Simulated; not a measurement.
Given this structure:

```
Si
1.0
     3.83191    0.00000    0.00000
    -1.91595    3.31853    0.00000
     0.00000    0.00000   38.05092
Si
24
Direct
  0.66667 0.33333 0.30224
  0.66667 0.33333 0.13558
  0.33333 0.66667 0.05224
  0.33333 0.66667 0.21891
  0.66667 0.33333 0.03121
  0.66667 0.33333 0.19788
  0.33333 0.66667 0.11455
  0.33333 0.66667 0.28121
  0.33333 0.66667 0.63558
  0.33333 0.66667 0.46891
  0.00000 0.00000 0.38558
  0.00000 0.00000 0.55224
  0.33333 0.66667 0.36455
  0.33333 0.66667 0.53121
  0.00000 0.00000 0.44788
  0.00000 0.00000 0.61455
  0.00000 0.00000 0.96891
  0.00000 0.00000 0.80224
  0.66667 0.33333 0.71891
  0.66667 0.33333 0.88558
  0.00000 0.00000 0.69788
  0.00000 0.00000 0.86455
  0.66667 0.33333 0.78121
  0.66667 0.33333 0.94788
```

### What would you see if this were drawn?

The element is silicon. It is rhombohedral (trigonal R), space group R3m (No. 160). The cell holds 24 atoms. The numbers of neighbours within bonding distance are Si 3 to 4 (mean 3.8). The bonds build Si layers parallel to (001).

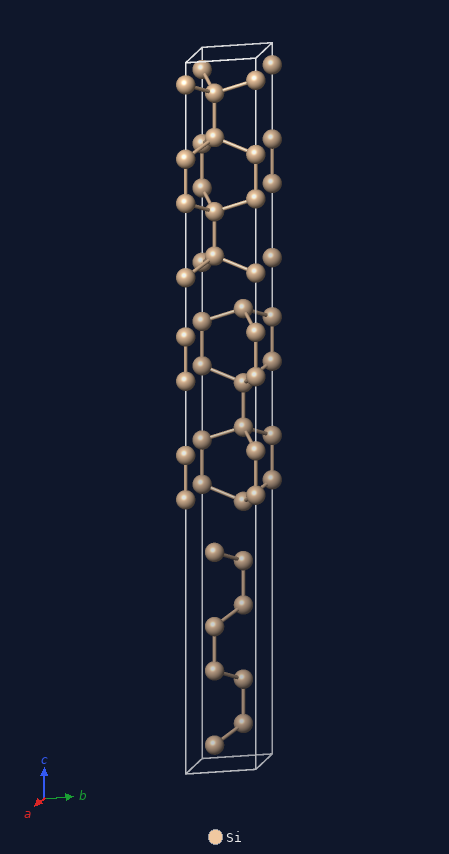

Drawn in the ball-and-stick manner and seen slightly off an axis. The parallelepiped is the conventional unit cell. Colours: silicon light orange.

The structure was taken from a structure listed in the Materials Project. The cell was then strained or its atoms displaced on purpose. It was run through an electronic-structure code as a DFT input.

Cost: the r2SCAN single point behind this (8 atoms in its input) took 5.5 s (wall time) on 2 threads of AMD EPYC 9R45 (Zen 5), with a peak memory of 0.78 GiB. Command: `dft run input.yaml --threads 2 --pin off --max-ram 5120MiB --backend cpu --events-out ev --progress --plain --runs-dir out`. The host was shared with other jobs. The program was a development build.
